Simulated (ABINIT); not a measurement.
**Run report: CaS, dielectric calculation (part 2 of 2)**

CaS (2 atoms in the cell); Kohn-Sham DFT of a periodic cell, PBEsol, PseudoDojo NC SR PBEsol v0.4 stringent, no spin polarisation (ABINIT 10.8.3); cutoff 761.92 eV, 4×4×4 k-mesh, fixed occupations. The structure derives from an entry of the Crystallography Open Database.

Geometry of the input (Å; fractional positions):
```
0.0000  2.8430  2.8430
2.8430  0.0000  2.8430
2.8430  2.8430  0.0000
Ca 0.0000  0.0000  0.0000
S  0.5000  0.5000  0.5000
```

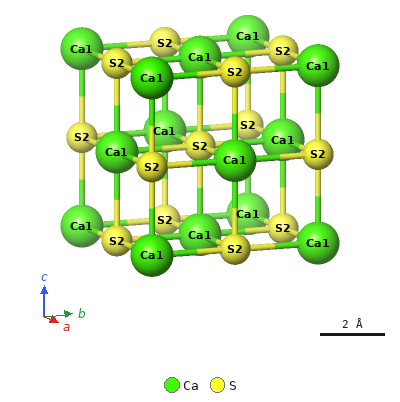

*The structure (ball-and-stick view of the cell 4 times as large as that of the calculation, set on its symmetry axes, seen slightly off an axis; atoms are numbered from 1 in the order of the input).*

## The program's output, continued
```
================================================================================

--------------------------------------------------------------------------------
 Perturbation wavevector (in red.coord.)   0.000000  0.000000  0.000000
 Perturbation : derivative vs k along direction   1
 The set of symmetries contains only one element for this perturbation.
 symkpt : not enough symmetry to change the number of k points.

--------------------------------------------------------------------------------

--------------------------------------------------------------------------------

 Initialisation of the first-order wave-functions :
  ireadwf=   0

--- !BeginCycle
iteration_state: {dtset: 2, }
solver: {iscf: -3, nstep: 80, nline: 4, wfoptalg: 0, }
tolerances: {tolwfr: 1.00E-18, }
...

     iter   2DEtotal(Ha)        deltaE(Ha) residm    vres2
-ETOT  1  -14.523945408595     -1.452E+01 1.548E-01 0.000E+00
 ETOT  2  -14.704556348590     -1.806E-01 1.703E-02 0.000E+00
 ETOT  3  -14.711437661015     -6.881E-03 9.237E-04 0.000E+00
 ETOT  4  -14.711798045068     -3.604E-04 8.381E-05 0.000E+00
 ETOT  5  -14.711819304889     -2.126E-05 6.473E-06 0.000E+00
 ETOT  6  -14.711820660686     -1.356E-06 6.165E-07 0.000E+00
 ETOT  7  -14.711820751968     -9.128E-08 5.270E-08 0.000E+00
 ETOT  8  -14.711820758358     -6.390E-09 5.317E-09 0.000E+00
 ETOT  9  -14.711820758822     -4.636E-10 4.512E-10 0.000E+00
 ETOT 10  -14.711820758857     -3.466E-11 4.968E-11 0.000E+00
 ETOT 11  -14.711820758859     -2.672E-12 4.056E-12 0.000E+00
 ETOT 12  -14.711820758859     -1.830E-13 4.811E-13 0.000E+00
 ETOT 13  -14.711820758859     -6.395E-14 3.777E-14 0.000E+00
 ETOT 14  -14.711820758859      7.105E-15 4.734E-15 0.000E+00
 ETOT 15  -14.711820758860     -3.375E-14 3.598E-16 0.000E+00
 ETOT 16  -14.711820758860     -1.243E-14 4.690E-17 0.000E+00
 ETOT 17  -14.711820758860      7.105E-15 3.479E-18 0.000E+00
 ETOT 18  -14.711820758860     -1.599E-14 9.989E-19 0.000E+00

 At SCF step   18   max residual=  9.99E-19 < tolwfr=  1.00E-18 =>converged.
================================================================================

 ----iterations are completed or convergence reached----

 Mean square residual over all n,k,spin=   60.767E-20; max=  99.893E-20
 dfpt_looppert : ek2=    3.2826117898E+01
          f-sum rule ratio=    9.9961579679E-01
 Expectation of eigenvalue derivatives (hartree) for nkpt= 128  k points:
  (in case of degenerate eigenvalues, averaged derivative)
 kpt#   1, nband=  8, wtk=  0.00781, kpt= -0.1250 -0.2500  0.0000 (reduced coord)
  -0.00033   -0.00336    0.00304    0.00429   -0.00499    0.03769   -0.04464   -0.02389
 prteigrs : prtvol=0 or 1, do not print more k-points.

 2DEtotal=   -0.1471182076E+02 Ha. Also 2DEtotal=   -0.400329037051E+03 eV
    (  non-var. 2DEtotal :   -1.4711820757E+01 Ha)

--------------------------------------------------------------------------------
 Perturbation wavevector (in red.coord.)   0.000000  0.000000  0.000000
 Perturbation : derivative vs k along direction   2
 The set of symmetries contains only one element for this perturbation.
 symkpt : not enough symmetry to change the number of k points.

--------------------------------------------------------------------------------

--------------------------------------------------------------------------------

 Initialisation of the first-order wave-functions :
  ireadwf=   0

--- !BeginCycle
iteration_state: {dtset: 2, }
solver: {iscf: -3, nstep: 80, nline: 4, wfoptalg: 0, }
tolerances: {tolwfr: 1.00E-18, }
...

     iter   2DEtotal(Ha)        deltaE(Ha) residm    vres2
-ETOT  1  -14.523945408327     -1.452E+01 1.548E-01 0.000E+00
 ETOT  2  -14.704556348319     -1.806E-01 1.703E-02 0.000E+00
 ETOT  3  -14.711437660744     -6.881E-03 9.237E-04 0.000E+00
 ETOT  4  -14.711798044804     -3.604E-04 8.381E-05 0.000E+00
 ETOT  5  -14.711819304709     -2.126E-05 6.473E-06 0.000E+00
 ETOT  6  -14.711820660420     -1.356E-06 6.165E-07 0.000E+00
 ETOT  7  -14.711820751698     -9.128E-08 5.270E-08 0.000E+00
 ETOT  8  -14.711820758088     -6.390E-09 5.317E-09 0.000E+00
 ETOT  9  -14.711820758551     -4.634E-10 4.512E-10 0.000E+00
 ETOT 10  -14.711820758586     -3.469E-11 4.968E-11 0.000E+00
 ETOT 11  -14.711820758588     -2.656E-12 4.056E-12 0.000E+00
 ETOT 12  -14.711820758589     -2.682E-13 4.811E-13 0.000E+00
 ETOT 13  -14.711820758589     -1.599E-14 3.777E-14 0.000E+00
 ETOT 14  -14.711820758589      7.105E-15 4.734E-15 0.000E+00
 ETOT 15  -14.711820758589     -1.776E-15 3.598E-16 0.000E+00
 ETOT 16  -14.711820758589     -1.599E-14 4.690E-17 0.000E+00
 ETOT 17  -14.711820758589      0.000E+00 3.479E-18 0.000E+00
 ETOT 18  -14.711820758589      0.000E+00 9.999E-19 0.000E+00

 At SCF step   18   max residual=  1.00E-18 < tolwfr=  1.00E-18 =>converged.
================================================================================

 ----iterations are completed or convergence reached----

 Mean square residual over all n,k,spin=   60.980E-20; max=  99.989E-20
 dfpt_looppert : ek2=    3.2826117898E+01
          f-sum rule ratio=    9.9961579678E-01
 Expectation of eigenvalue derivatives (hartree) for nkpt= 128  k points:
  (in case of degenerate eigenvalues, averaged derivative)
 kpt#   1, nband=  8, wtk=  0.00781, kpt= -0.1250 -0.2500  0.0000 (reduced coord)
  -0.00125    0.01716    0.00199    0.00146   -0.07762    0.24985    0.15830    0.11399
 prteigrs : prtvol=0 or 1, do not print more k-points.

 2DEtotal=   -0.1471182076E+02 Ha. Also 2DEtotal=   -0.400329037044E+03 eV
    (  non-var. 2DEtotal :   -1.4711820757E+01 Ha)

--------------------------------------------------------------------------------
 Perturbation wavevector (in red.coord.)   0.000000  0.000000  0.000000
 Perturbation : derivative vs k along direction   3
 The set of symmetries contains only one element for this perturbation.
 symkpt : not enough symmetry to change the number of k points.

--------------------------------------------------------------------------------

--------------------------------------------------------------------------------

 Initialisation of the first-order wave-functions :
  ireadwf=   0

--- !BeginCycle
iteration_state: {dtset: 2, }
solver: {iscf: -3, nstep: 80, nline: 4, wfoptalg: 0, }
tolerances: {tolwfr: 1.00E-18, }
...

     iter   2DEtotal(Ha)        deltaE(Ha) residm    vres2
-ETOT  1  -14.523945408059     -1.452E+01 1.548E-01 0.000E+00
 ETOT  2  -14.704556348048     -1.806E-01 1.703E-02 0.000E+00
 ETOT  3  -14.711437660473     -6.881E-03 9.237E-04 0.000E+00
 ETOT  4  -14.711798044535     -3.604E-04 8.381E-05 0.000E+00
 ETOT  5  -14.711819304329     -2.126E-05 6.473E-06 0.000E+00
 ETOT  6  -14.711820660145     -1.356E-06 6.165E-07 0.000E+00
 ETOT  7  -14.711820751427     -9.128E-08 5.270E-08 0.000E+00
 ETOT  8  -14.711820757817     -6.390E-09 5.317E-09 0.000E+00
 ETOT  9  -14.711820758280     -4.635E-10 4.512E-10 0.000E+00
 ETOT 10  -14.711820758315     -3.466E-11 4.968E-11 0.000E+00
 ETOT 11  -14.711820758318     -2.768E-12 4.056E-12 0.000E+00
 ETOT 12  -14.711820758318     -1.208E-13 4.811E-13 0.000E+00
 ETOT 13  -14.711820758318      1.776E-15 3.777E-14 0.000E+00
 ETOT 14  -14.711820758318     -2.309E-14 4.734E-15 0.000E+00
 ETOT 15  -14.711820758318     -2.665E-14 3.598E-16 0.000E+00
 ETOT 16  -14.711820758318      1.421E-14 4.690E-17 0.000E+00
 ETOT 17  -14.711820758318      5.329E-15 3.479E-18 0.000E+00
 ETOT 18  -14.711820758318     -1.243E-14 9.989E-19 0.000E+00

 At SCF step   18   max residual=  9.99E-19 < tolwfr=  1.00E-18 =>converged.
================================================================================

 ----iterations are completed or convergence reached----

 Mean square residual over all n,k,spin=   60.952E-20; max=  99.893E-20
 dfpt_looppert : ek2=    3.2826117898E+01
          f-sum rule ratio=    9.9961579676E-01
 Expectation of eigenvalue derivatives (hartree) for nkpt= 128  k points:
  (in case of degenerate eigenvalues, averaged derivative)
 kpt#   1, nband=  8, wtk=  0.00781, kpt= -0.1250 -0.2500  0.0000 (reduced coord)
   0.00079   -0.00690   -0.00251   -0.00288    0.04130   -0.14377   -0.05683   -0.04505
 prteigrs : prtvol=0 or 1, do not print more k-points.

 2DEtotal=   -0.1471182076E+02 Ha. Also 2DEtotal=   -0.400329037036E+03 eV
    (  non-var. 2DEtotal :   -1.4711820757E+01 Ha)
================================================================================

 ---- first-order wavefunction calculations are completed ----

 Total localisation tensor (bohr^2) in cartesian coordinates
  WARNING : still subject to testing - especially symmetries.
      direction              matrix element
   alpha     beta       real part   imaginary part
     1        1       1.4887128267   -0.0000000000
     1        2       0.7443564133    0.0000000000
     1        3       0.7443564133   -0.0000000000
     2        1       0.7443564133    0.0000000000
     2        2       1.4887128267   -0.0000000000
     2        3       0.7443564134   -0.0000000000
     3        1       0.7443564133   -0.0000000000
     3        2       0.7443564134   -0.0000000000
     3        3       1.4887128267   -0.0000000000

 respfn : d/dk was computed, but no 2DTE, so no DDB output.

================================================================================
== DATASET  3 ==================================================================

--- !DatasetInfo
iteration_state: {dtset: 3, }
dimensions: {natom: 2, nkpt: 128, mband: 8, nsppol: 1, nspinor: 1, nspden: 1, mpw: 2203, }
cutoff_energies: {ecut:  28.0, pawecutdg:  -1.0, }
electrons: {nelect:   1.60000000E+01, charge:   0.00000000E+00, occopt:   1.00000000E+00, tsmear:   1.00000000E-02, }
meta: {optdriver: 1, rfelfd: 3, }
...

 mkfilename : getwfk/=0, take file _WFK from output of DATASET   1.

 mkfilename : getddk/=0, take file _1WF from output of DATASET   2.

 Real(R)+Recip(G) space primitive vectors, cartesian coordinates (Bohr,Bohr^-1):
 R(1)=  0.0000000  5.3724914  5.3724914  G(1)= -0.0930667  0.0930667  0.0930667
 R(2)=  5.3724914  0.0000000  5.3724914  G(2)=  0.0930667 -0.0930667  0.0930667
 R(3)=  5.3724914  5.3724914  0.0000000  G(3)=  0.0930667  0.0930667 -0.0930667
 Unit cell volume ucvol=  3.1013957E+02 bohr^3
 Angles (23,13,12)=  6.00000000E+01  6.00000000E+01  6.00000000E+01 degrees
 setup1 : take into account q-point for computing boxcut.

 getcut: wavevector=  0.0000  0.0000  0.0000  ngfft=  40  40  40
         ecut(hartree)=     28.000   => boxcut(ratio)=   2.21017

 getcut : COMMENT -
  Note that boxcut > 2.2 ; recall that boxcut=Gcut(box)/Gcut(sphere) = 2
  is sufficient for exact treatment of convolution.
  Such a large boxcut is a waste : you could raise ecut
  e.g. ecut=   34.193873 Hartrees makes boxcut=2

--------------------------------------------------------------------------------

 ==>  initialize data related to q vector <==

 The list of irreducible perturbations for this q vector is:
    1)    idir= 1    ipert=   4

================================================================================

 The perturbation idir=   2  ipert=   4 is
 symmetric of a previously calculated perturbation.
 So, its SCF calculation is not needed.

 The perturbation idir=   3  ipert=   4 is
 symmetric of a previously calculated perturbation.
 So, its SCF calculation is not needed.

--------------------------------------------------------------------------------
 Perturbation wavevector (in red.coord.)   0.000000  0.000000  0.000000
 Perturbation : homogeneous electric field along direction   1
 The set of symmetries contains only one element for this perturbation.
 symkpt : not enough symmetry to change the number of k points.

--------------------------------------------------------------------------------

--------------------------------------------------------------------------------

 Initialisation of the first-order wave-functions :
  ireadwf=   0

--- !BeginCycle
iteration_state: {dtset: 3, }
solver: {iscf: 7, nstep: 80, nline: 4, wfoptalg: 0, }
tolerances: {tolvrs: 1.00E-10, }
...

     iter   2DEtotal(Ha)        deltaE(Ha) residm    vres2
-ETOT  1  -87.113821447000     -8.711E+01 7.706E+00 3.845E+04
 ETOT  2  -101.60130143642     -1.449E+01 5.357E-01 5.246E+03
 ETOT  3  -104.24938668725     -2.648E+00 1.034E-01 5.014E+01
 ETOT  4  -104.31681903704     -6.743E-02 1.106E-02 5.831E-01
 ETOT  5  -104.32068056360     -3.862E-03 1.081E-03 5.793E-01
 ETOT  6  -104.32122834674     -5.478E-04 6.786E-05 1.021E-01
 ETOT  7  -104.32130233232     -7.399E-05 1.275E-05 2.361E-03
 ETOT  8  -104.32130720389     -4.872E-06 9.814E-07 1.821E-04
 ETOT  9  -104.32130766906     -4.652E-07 1.580E-07 1.475E-05
 ETOT 10  -104.32130771035     -4.129E-08 9.773E-09 2.783E-06
 ETOT 11  -104.32130771519     -4.844E-09 1.609E-09 2.355E-07
 ETOT 12  -104.32130771567     -4.788E-10 1.161E-10 1.435E-08
 ETOT 13  -104.32130771570     -3.043E-11 1.845E-11 8.022E-09
 ETOT 14  -104.32130771570     -5.372E-12 7.825E-13 5.186E-11

 At SCF step   14       vres2   =  5.19E-11 < tolvrs=  1.00E-10 =>converged.
-open ddk wf file :runo_DS2_1WF7
-open ddk wf file :runo_DS2_1WF8
-open ddk wf file :runo_DS2_1WF9
================================================================================

 ----iterations are completed or convergence reached----

 Mean square residual over all n,k,spin=   18.069E-15; max=  78.254E-14

 2DEtotal=   -0.1043213077E+03 Ha. Also 2DEtotal=   -0.283872739794E+04 eV
    (  non-var. 2DEtotal :   -1.0432130555E+02 Ha)
================================================================================

 ---- first-order wavefunction calculations are completed ----

 ==> Compute Derivative Database <==
 The violation of the charge neutrality conditions
 by the effective charges is as follows :
    atom        electric field
 displacement     direction
       1               1        0.006147        0.000000
       1               2        0.000000        0.000000
       1               3       -0.000000        0.000000
       2               1        0.000000        0.000000
       2               2        0.006147        0.000000
       2               3        0.000000        0.000000
       3               1       -0.000000        0.000000
       3               2       -0.000000        0.000000
       3               3        0.006147        0.000000

 Effective charge tensors after
 imposition of the charge neutrality (if requested by user),
 and eventual restriction to some part :
   atom    displacement
         1         1    2.350543E+00   -3.748077E-15   -1.761925E-15
         1         2   -1.971720E-15    2.350543E+00    1.766557E-15
         1         3    1.971720E-15    3.748077E-15    2.350543E+00
         2         1   -2.350543E+00    3.748077E-15    1.761925E-15
         2         2    1.971720E-15   -2.350543E+00   -1.766557E-15
         2         3   -1.971720E-15   -3.748077E-15   -2.350543E+00
 Now, the imaginary part of the dynamical matrix is zeroed

  Dielectric tensor, in cartesian coordinates,
     j1       j2             matrix element
  dir pert dir pert     real part    imaginary part

   1    4   1    4         5.1205591715        -0.0000000000

   2    4   2    4         5.1205591715        -0.0000000000

   3    4   3    4         5.1205591715        -0.0000000000

  Effective charges, in cartesian coordinates,
  (from electric field response)
   if specified in the inputs, charge neutrality has been imposed
     j1       j2             matrix element
  dir pert dir pert     real part    imaginary part

   1    1   1    4         2.3505428179         0.0000000000
   1    2   1    4        -2.3505428179         0.0000000000

   2    1   2    4         2.3505428179         0.0000000000
   2    2   2    4        -2.3505428179         0.0000000000

   3    1   3    4         2.3505428179         0.0000000000
   3    2   3    4        -2.3505428179         0.0000000000

== END DATASET(S) ==============================================================
================================================================================

 -outvars: echo values of variables after computation  --------
            acell      1.0000000000E+00  1.0000000000E+00  1.0000000000E+00 Bohr
           etotal1    -4.9821682695E+01
           etotal2    -1.4711820758E+01
           etotal3    -1.0432130772E+02
            fcart1    -0.0000000000E+00 -0.0000000000E+00 -0.0000000000E+00
                      -0.0000000000E+00 -0.0000000000E+00 -0.0000000000E+00
            fcart3     0.0000000000E+00  0.0000000000E+00  0.0000000000E+00
                       0.0000000000E+00  0.0000000000E+00  0.0000000000E+00
            rprim      0.0000000000E+00  5.3724913723E+00  5.3724913723E+00
                       5.3724913723E+00  0.0000000000E+00  5.3724913723E+00
                       5.3724913723E+00  5.3724913723E+00  0.0000000000E+00
           strten1     6.8320976343E-05  6.8320976343E-05  6.8320976343E-05
                       0.0000000000E+00  0.0000000000E+00  0.0000000000E+00
           strten3     0.0000000000E+00  0.0000000000E+00  0.0000000000E+00
                       0.0000000000E+00  0.0000000000E+00  0.0000000000E+00
           xangst      0.0000000000E+00  0.0000000000E+00  0.0000000000E+00
                       2.8429999981E+00  2.8429999981E+00  2.8429999981E+00
             xred      0.0000000000E+00  0.0000000000E+00  0.0000000000E+00
                       5.0000000000E-01  5.0000000000E-01  5.0000000000E-01
 Calculation completed.
```

## File anaddb.abo
```
.Version 10.8.3 of ANADDB
================================================================================

 -outvars_anaddb: echo values of input variables ----------------------

 Flags :
     dieflag         2
 Miscellaneous information :
         asr         1

================================================================================

 read the DDB information and perform some checks

  ==== Info on the Cryst% object ====
 Real(R)+Recip(G) space primitive vectors, cartesian coordinates (Bohr,Bohr^-1):
 R(1)=  0.0000000  5.3724914  5.3724914  G(1)= -0.0930667  0.0930667  0.0930667
 R(2)=  5.3724914  0.0000000  5.3724914  G(2)=  0.0930667 -0.0930667  0.0930667
 R(3)=  5.3724914  5.3724914  0.0000000  G(3)=  0.0930667  0.0930667 -0.0930667
 Unit cell volume ucvol=  3.1013957E+02 bohr^3
 Angles (23,13,12)=  6.00000000E+01  6.00000000E+01  6.00000000E+01 degrees
 Time-reversal symmetry is present
 Reduced atomic positions [iatom, xred, symbol]:
    1)    0.0000000  0.0000000  0.0000000  Ca
    2)    0.5000000  0.5000000  0.5000000   S

 DDB file with 3 blocks has been read.

================================================================================

 Dielectric Tensor and Effective Charges

 anaddb : Zero the imaginary part of the Dynamical Matrix at Gamma,
   and impose the ASR on the effective charges

 The violation of the charge neutrality conditions
 by the effective charges is as follows :
    atom        electric field
 displacement     direction
       1               1        0.006147        0.000000
       1               2        0.000000        0.000000
       1               3        0.000000        0.000000
       2               1        0.000000        0.000000
       2               2        0.006147        0.000000
       2               3       -0.000000        0.000000
       3               1       -0.000000        0.000000
       3               2       -0.000000        0.000000
       3               3        0.006147        0.000000

 Effective charge tensors after
 imposition of the charge neutrality (if requested by user),
 and eventual restriction to some part :
   atom    displacement
         1         1    2.350543E+00   -7.705847E-17   -7.730515E-17
         1         2   -7.705847E-17    2.350543E+00    7.681178E-17
         1         3    7.705847E-17    7.705847E-17    2.350543E+00
         2         1   -2.350543E+00    7.705847E-17    7.730515E-17
         2         2    7.705847E-17   -2.350543E+00   -7.681178E-17
         2         3   -7.705847E-17   -7.705847E-17   -2.350543E+00
 Now, the imaginary part of the dynamical matrix is zeroed

================================================================================

 anaddb : the run completed successfully.
```

## Summary

```tsv
quantity	value
outcome	converged
space group (tolerance 0.01 Å)	Fm-3m (225)
electrons treated	16
free energy	−1355.7171 eV
Fermi energy of the self-consistent step	3.917 eV
pressure	−2.01 GPa
largest force (length of the vector)	under 0.001 eV/Å
ε∞ (xx, yy, zz)	5.12, 5.12, 5.12
Born charges (mean of the diagonal)	Ca1 (2.35 e); S2 (−2.35 e)
```

Points of doubt noted for this run: cutoff too low for stress.

Hardware: one thread of Arm Neoverse V1. The host was shared with other jobs.
